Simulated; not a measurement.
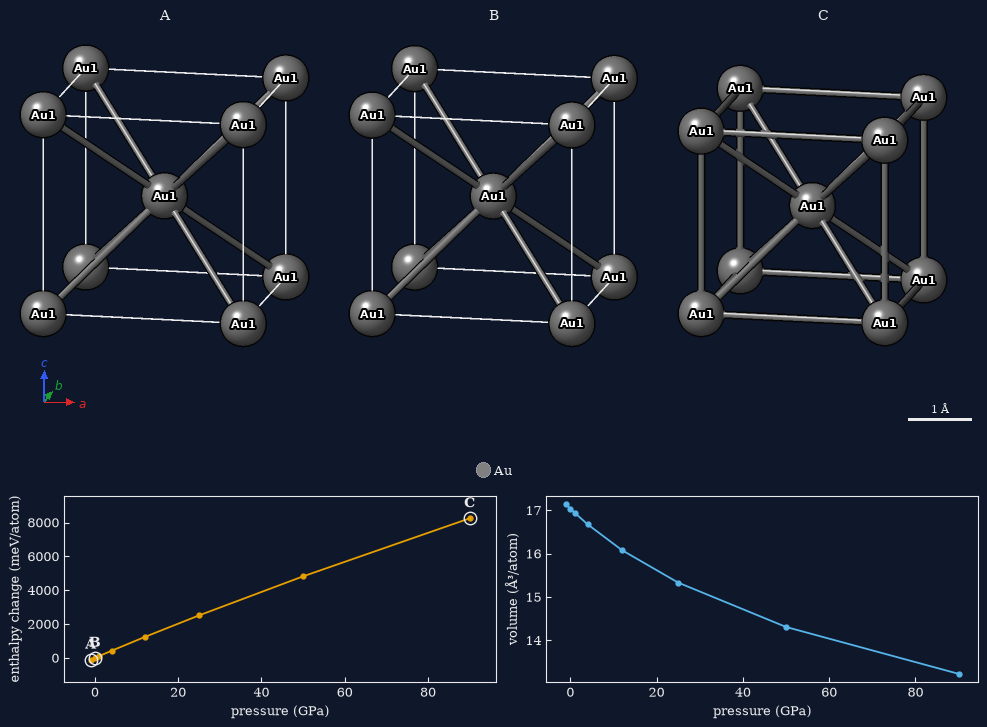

Members of a series of calculations on solid Au (set up in Im-3m), marked on the first curve. The picture is a ball-and-stick view of the conventional cell (2 times the calculation's cell), seen slightly off an axis. Lengths and directions refer to the drawn axes.

These are results of DFT PBEsol, scalar-relativistic, plane waves, PAW, not measurements. Settings: plane-wave cutoff 420 eV; occupations gaussian; smearing width 0.1 eV; no spin polarisation. The k-mesh is chosen for each cell (18×18×18, 20×20×20).

Describe the series.

The structure is relaxed at several pressures. A (pressure −1.0 GPa): enthalpy change −107 meV/atom, volume 17.14 Å³ per atom. B (pressure 0.0 GPa): enthalpy change 0.0 meV/atom, volume 17.04 Å³ per atom. C (pressure 90.0 GPa): enthalpy change 8247 meV/atom, volume 13.23 Å³ per atom. The rest compares A with C. The volume changes by −22.8 %, with a = b = c 3.248 → 2.980 Å (−8.3 %). Among the bonded contacts that change: Au–Au 3.248 → 2.980 Å, Au–Au 2.813 → 2.580 Å.

Timing: 8 of the runs behind this took 3.7 to 6.3 s of wall time each (median 4.5 s), on one thread of AMD EPYC 9R45 (Zen 5). Among them: PBEsol cell relaxation, 3.7 s. The hosts were shared, and the program was a development build.
